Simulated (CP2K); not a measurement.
# Energy of Ni along an even scaling of the cell

System: Ni (Im-3m, 1 atom in the cell).
Method: Kohn-Sham DFT of a periodic cell, PBEsol, GTH-PBE with UZH-TZVP basis (short-range sets on d metals), spin-polarised (CP2K 2026.2).

The 6 runs differ only in the geometry, by an even scaling of the cell at fixed fractional positions. The structure derives from a Materials Project entry.

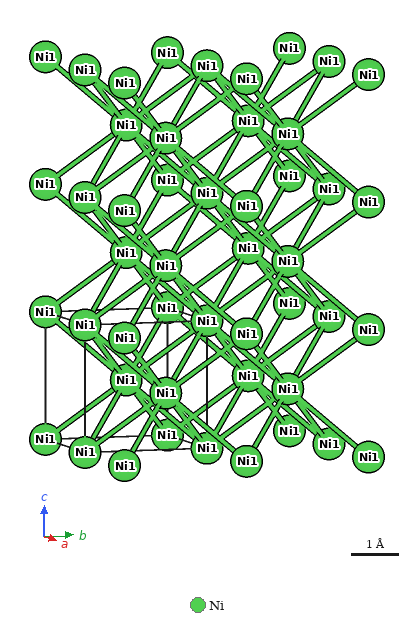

Figure 1. The structure of run 4 (ball-and-stick view of the cell 2 times as large as that of the calculation, set on its symmetry axes, repeated 2 × 2 × 3, seen slightly off an axis; atoms are numbered from 1 in the order of the input). An atom can appear more than once, as a periodic image.

### Input of run 4
```
&GLOBAL
  PROJECT ni_eos
  RUN_TYPE ENERGY_FORCE
  PRINT_LEVEL LOW
&END GLOBAL
&FORCE_EVAL
  METHOD QS
  STRESS_TENSOR ANALYTICAL
  &DFT
    BASIS_SET_FILE_NAME BASIS_MOLOPT_UCL
    POTENTIAL_FILE_NAME GTH_POTENTIALS
    UKS T
    MULTIPLICITY 3
    WFN_RESTART_FILE_NAME previous-RESTART.kp
    &MGRID
      CUTOFF 600
      REL_CUTOFF 60
      NGRIDS 5
    &END MGRID
    &QS
      METHOD GPW
      EPS_DEFAULT 1.0E-10
    &END QS
    &KPOINTS
      SCHEME MONKHORST-PACK 13 13 13
      GAMMA_CENTERED T
      SYMMETRY T
      SYMMETRY_BACKEND SPGLIB
    &END KPOINTS
    &SCF
      SCF_GUESS RESTART
      EPS_SCF 1.0E-6
      MAX_SCF 150
      ADDED_MOS 11 13
      CHOLESKY OFF
      EPS_EIGVAL 1.0E-7
      &DIAGONALIZATION ON
        ALGORITHM STANDARD
      &END DIAGONALIZATION
      &MIXING ON
        METHOD PULAY_MIXING
        ALPHA 0.4
        BETA 1.5
        NBUFFER 6
      &END MIXING
      &SMEAR ON
        METHOD FERMI_DIRAC
        ELECTRONIC_TEMPERATURE [K] 580.226
      &END SMEAR
    &END SCF
    &XC
      &XC_FUNCTIONAL
        &PBE
          PARAMETRIZATION PBESOL
        &END PBE
      &END XC_FUNCTIONAL
    &END XC
    &PRINT
      &KPOINTS ON
      &END KPOINTS
      &MULLIKEN ON
      &END MULLIKEN
      &MO ON
        ENERGIES T
        OCCUPATION_NUMBERS T
        &EACH
          QS_SCF 0
        &END EACH
        ADD_LAST NUMERIC
      &END MO
    &END PRINT
  &END DFT
  &SUBSYS
    &CELL
      ABC 2.4125379168 2.4125379168 2.4125379168
      ALPHA_BETA_GAMMA 109.4712206334 109.4712206349 109.4712206346
      PERIODIC XYZ
    &END CELL
    &COORD
      SCALED
      Ni  0.0000000000 0.0000000000 0.0000000000
    &END COORD
    &KIND Ni
      BASIS_SET TZVP-MOLOPT-SR-GTH-q18
      POTENTIAL GTH-PBE-q18
      MAGNETIZATION 1.0
    &END KIND
    &PRINT
      &ATOMIC_COORDINATES ON
      &END ATOMIC_COORDINATES
      &CELL ON
      &END CELL
    &END PRINT
  &END SUBSYS
  &PRINT
    &FORCES ON
    &END FORCES
    &STRESS_TENSOR ON
    &END STRESS_TENSOR
  &END PRINT
&END FORCE_EVAL
```

Command:
```bash
OMP_NUM_THREADS=1 cp2k.psmp -i ni_eos.inp -o ni_eos.out
```

Lattice vectors (Å) and fractional positions of run 4:
```
   2.412538    0.000000    0.000000
  -0.804179    2.274563    0.000000
  -0.804179   -1.137281    1.969829
Ni  0.000000  0.000000  0.000000
```

Run 3 has the same physical settings and fractional positions; its lattice vectors (Å) are:
```
   2.380580    0.000000    0.000000
  -0.793527    2.244432    0.000000
  -0.793527   -1.122216    1.943735
```

### Results, with one run withheld

| run | volume per atom (Å³) | free energy per atom, from the lowest run given (meV) | pressure (GPa) |
| --- | --- | --- | --- |
| 1 | 9.962 | 15.41 | 13.43 |
| 2 | 10.174 | 1.53 | 7.67 |
| 3 | 10.385 | ? | ? |
| 4 | 10.809 | 0.00 | −6.10 |
| 5 | 11.021 | 10.51 | −9.71 |
| 6 | 11.233 | 23.37 | −12.83 |

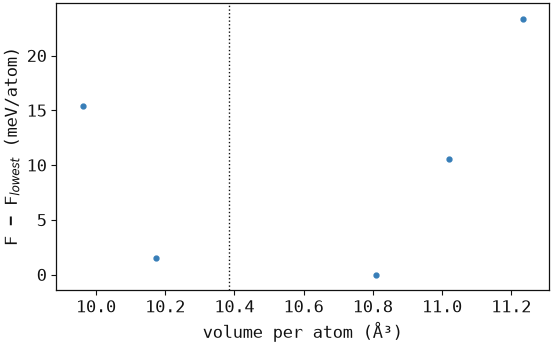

Figure 2. Free energy per atom of the runs given; the dotted line marks run 3.

Fit the runs given and predict run 3.

A cubic polynomial in V^(−2/3) (the Birch–Murnaghan form), fitted to the 5 runs given, misses them by at most 0.41 meV per atom. With x = V^(−2/3) − 0.20696 Å⁻², it reads F = −4.6461 − 1240.9 x + 3.5236e+05 x² + 3.5002e+06 x³ (meV per atom). At run 3 it gives −4.98 meV per atom, and the run itself gives −5.16. The slope of the fit gives a pressure −dF/dV of 2.30 GPa there, and the run prints 2.54 GPa. The two needn't agree exactly: the fit is approximate, and the printed stress is taken on a finite basis. The fit has its minimum at 10.490 Å³ per atom, where V d²F/dV² gives 219 GPa: the bulk modulus at this level, since symmetry fixes the shape and the positions.

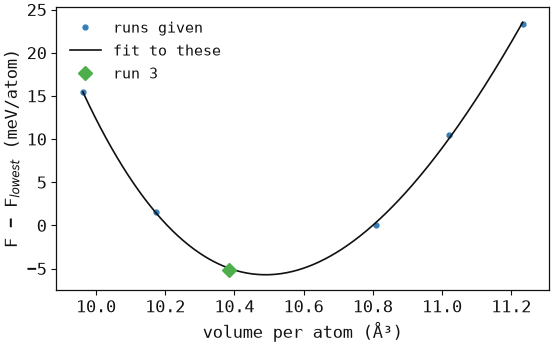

Figure 3. The fit and the withheld run.

### Some lines of the output (run 3)
```
[...]
 CELL| Volume [angstrom^3]:                                            10.385477
 CELL_REF| Volume [angstrom^3]:                                        10.385477
                        Smear method:                                FERMI_DIRAC
  Step     Update method      Time    Convergence         Total energy    Change
  Fermi energy:                                                 0.49337987736540
  Total energy:                                              -169.09660510838469
  Total energy (extrapolated to T->0):                       -169.09634373059265
 MO| E(Fermi):            0.493380 a.u.         13.425549 eV
```

Time and hardware: 6 timed runs behind this (PBEsol single point) took 2.9 to 3.9 min of wall time each (median 3 min), on one thread of AMD EPYC 7R32 (Zen 2). The hosts were shared, so the times are rough.
